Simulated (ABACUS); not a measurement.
System: rocksalt MgS, space group Fm-3m, 2 atoms in the primitive cell. The cell is scaled uniformly. Level of theory: r2SCAN, SG15 ONCV 1.2 PBE, no spin polarisation, no spin-orbit coupling, 6×6×6 k mesh, 1320 eV cutoff, Fermi-Dirac smearing of 0.05 eV; code ABACUS.

At 17.96 Å³/atom the lowest conduction levels at the points plotted lie 3.48 eV (X), 4.38 eV (Γ) and 5.21 eV (L) above the valence top at Γ.

> How does each level move from 16.55 Å³/atom to 18.67 Å³/atom?

X falls by 0.27 eV, Γ falls by 1.00 eV and L falls by 0.19 eV. Straight lines against ln V have slopes of −2.2 eV at X, −8.3 eV at Γ and −1.5 eV at L. The lowest is the one at X, over the whole range, so among these points the gap stays indirect.

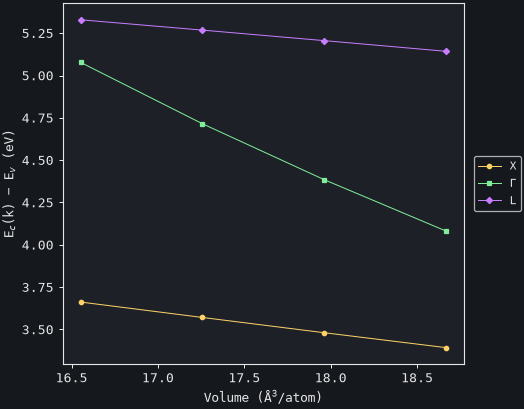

Lowest conduction level at each named k point, counted from the valence-band top at Γ.

| volume | X (eV) | Γ (eV) | L (eV) |
| --- | --- | --- | --- |
| 16.55 Å³/atom | 3.66 | 5.08 | 5.33 |
| 17.26 Å³/atom | 3.57 | 4.71 | 5.27 |
| 17.96 Å³/atom | 3.48 | 4.38 | 5.21 |
| 18.67 Å³/atom | 3.39 | 4.08 | 5.14 |

The potentials were made for another functional. LDA, GGA and most meta-GGA functionals understate gaps.

Time and hardware: 4 timed runs behind this (r2SCAN equation of state; inputs of 2 atoms) took 18 to 19 s of wall time each, on 4 MPI ranks of Intel Xeon Platinum 8259CL (Skylake/Cascade Lake). Launch command: `OMP_NUM_THREADS=1 mpirun -np 4 abacus > log`. The hosts were shared with other jobs.
